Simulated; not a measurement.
The calculation's input:

```
crystal:
  lattice:
    - [7.1161485315, -2.3720495105, 4.6391072968]
    - [-7.1161485315, 2.3720495105, 4.6391072968]
    - [-2.3720495105, -7.1161485315, -4.6391072968]
  atoms:
    - { symbol: Al, position: [0.2516422419, 0.7540757197, 0.4925823713] }
    - { symbol: Al, position: [0.459635685, 0.3580182562, 0.3101396515] }
    - { symbol: Al, position: [0.6475835868, 0.9461122432, 0.0990486613] }
    - { symbol: Al, position: [0.0520898743, 0.1514911111, 0.7029151871] }
    - { symbol: Al, position: [0.8527774652, 0.5351413566, 0.9114636694] }
    - { symbol: Al, position: [0.1900621265, 0.5999885181, 0.8029721151] }
    - { symbol: Al, position: [0.4024209909, 0.2020199243, 0.6032301772] }
    - { symbol: Al, position: [0.6072988465, 0.8012362335, 0.4045507055] }
    - { symbol: Al, position: [1.0201457002, 1.0256241123, 1.0207882326] }
    - { symbol: Al, position: [0.7954377372, 0.3907035022, 0.19332791] }
    - { symbol: In, position: [0.4981783125, 0.6302013986, 0.6877301952] }
    - { symbol: In, position: [0.7493150866, 0.250735572, 0.5040216857] }
    - { symbol: In, position: [0.9517561353, 0.8577364435, 0.2937511947] }
    - { symbol: In, position: [0.3521337894, 0.051101061, 0.9021765937] }
    - { symbol: In, position: [0.157415257, 0.4556473159, 0.103714508] }
    - { symbol: In, position: [0.6970087394, 0.0874003061, 0.7955958674] }
    - { symbol: In, position: [0.9227565283, 0.703641152, 0.5707481858] }
    - { symbol: In, position: [0.0876925393, 0.2936184177, 0.3985594234] }
    - { symbol: In, position: [0.5003429503, 0.5003794363, 0.0031144143] }
    - { symbol: In, position: [0.3065345313, 0.9039792303, 0.2030960726] }
    - { symbol: "N", position: [0.4046559112, 0.0141618446, 0.6701113478] }
    - { symbol: "N", position: [0.6165363343, 0.6218053332, 0.4839609493] }
    - { symbol: "N", position: [0.7976677147, 0.2101679711, 0.2693787007] }
    - { symbol: "N", position: [0.2056724122, 0.4173822926, 0.870491185] }
    - { symbol: "N", position: [0.0109022987, 0.8171377001, 0.0699808276] }
    - { symbol: "N", position: [0.1467814207, 0.1369078988, 0.5322867234] }
    - { symbol: "N", position: [0.3534946985, 0.7381759008, 0.3318504243] }
    - { symbol: "N", position: [0.5463381256, 0.3364345558, 0.1334944994] }
    - { symbol: "N", position: [0.9385673107, 0.5385548189, 0.7307968997] }
    - { symbol: "N", position: [0.7450981434, 0.927391464, 0.930134545] }
    - { symbol: "N", position: [0.2323681201, 0.5900121731, 0.5999776432] }
    - { symbol: "N", position: [0.4660082387, 0.1961288399, 0.4130268277] }
    - { symbol: "N", position: [0.6661720618, 0.7944113053, 0.2114276297] }
    - { symbol: "N", position: [0.0676430326, 0.9963152728, 0.8133971731] }
    - { symbol: "N", position: [0.8645520202, 0.3786192451, 0.0080793493] }
    - { symbol: "N", position: [0.7884967938, 0.056883836, 0.591217254] }
    - { symbol: "N", position: [0.9892030913, 0.6526742522, 0.362281842] }
    - { symbol: "N", position: [0.1964646385, 0.2707729281, 0.204862773] }
    - { symbol: "N", position: [0.5871293145, 0.4575767851, 0.7949706984] }
    - { symbol: "N", position: [0.3840313128, 0.8534359123, 0.9889569442] }
    - { symbol: Na, position: [0.8149888819, 0.7211983596, 0.7857889415] }
  host:
    lattice:
      - [-2.3720495105, 2.3720495105, 4.6391072968]
      - [2.3720495105, -2.3720495105, 4.6391072968]
      - [2.3720495105, 2.3720495105, -4.6391072968]
    atoms:
      - { symbol: Al, position: [0.75, 0.25, 0.5] }
      - { symbol: Al, position: [0.0, 0.0, 0.0] }
      - { symbol: In, position: [0.25, 0.75, 0.5] }
      - { symbol: In, position: [0.5, 0.5, 0.0] }
      - { symbol: "N", position: [0.6739479632, 0.125, 0.0489479632] }
      - { symbol: "N", position: [0.0760520368, 0.625, 0.9510520368] }
      - { symbol: "N", position: [0.375, 0.3260520368, 0.4510520368] }
      - { symbol: "N", position: [0.875, 0.9239479632, 0.5489479632] }
total_charge: 1
basis:
  ecutwfc: 420
  xc_grid: 2
kpoints:
  mp_grid: { grid: [2, 2, 2], shift: [0.5, 0.5, 0.5] }
hamiltonian:
  xc: pbe
scf:
  occupations: { method: gaussian, width: 0.01 }
output:
  forces: true
  stress: false
  eigenvalues: true
  charged_corrections:
    defect_position: [0.825, 0.725, 0.8]
    epsilon: [[11.1279, 0.0, 0.0], [0.0, 11.1279, 0.0], [0.0, 0.0, 11.4713]]
  write_density: true
  write_potential: true
  elf: true
  volumetric_format: npy
relax:
  adjacent_minimum: "off"
  f_tol: 0.025
  max_steps: 45
```

Run with:

```sh
dft run input.yaml --threads 4 --pin off --max-ram 10240MiB --backend cpu --events-out ev --progress --plain --runs-dir out
```

The fields are those of the run's last geometry, not of the input's.

Theory: DFT PBE, scalar-relativistic, plane waves, PAW.

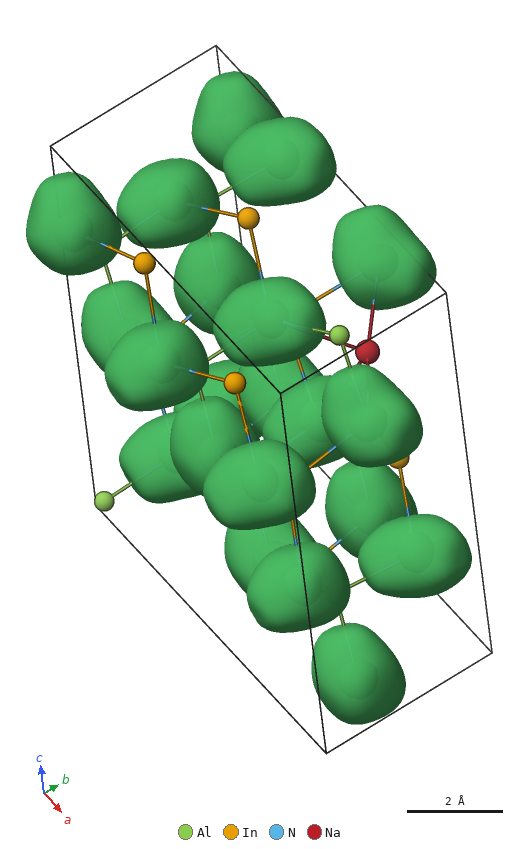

NaAl$_{10}$In$_{10}$N$_{20}$ (cell charge +1, with a compensating background) (cell with a defect). Isosurface of the electron localisation function at 0.65 (green), seen slightly off an axis. Core shells and regions of very low density are left out. Sticks mark near contacts.

Core electrons are frozen (PAW), and the valence fields are smoothed inside the atomic spheres.

> Identify the bonds, lone pairs and shells in this picture.

At this value the surface marks out 20 regions on N in which the atom's valence shell and bonds are merged, counted in one cell of 41 atoms. Regions shared between cells count once. Along the contacts the grid gives the following. Al–N (1.84 Å): the ELF peaks at about 0.90 between the atoms: a shared but strongly polarised pair. In–N (2.06 Å): the ELF peaks at about 0.80 in the valence shell of N, 0.6 Å from its nucleus, and is about 0.25 at the midpoint; no shared electron pair shows on this line.

A run of the PBE relaxation behind this (41 atoms in its input) took 95 s (wall time) on 4 threads of Arm Neoverse V1, with a peak memory of 2 GiB. The machine was shared, so the time is rough. The program was a development build.
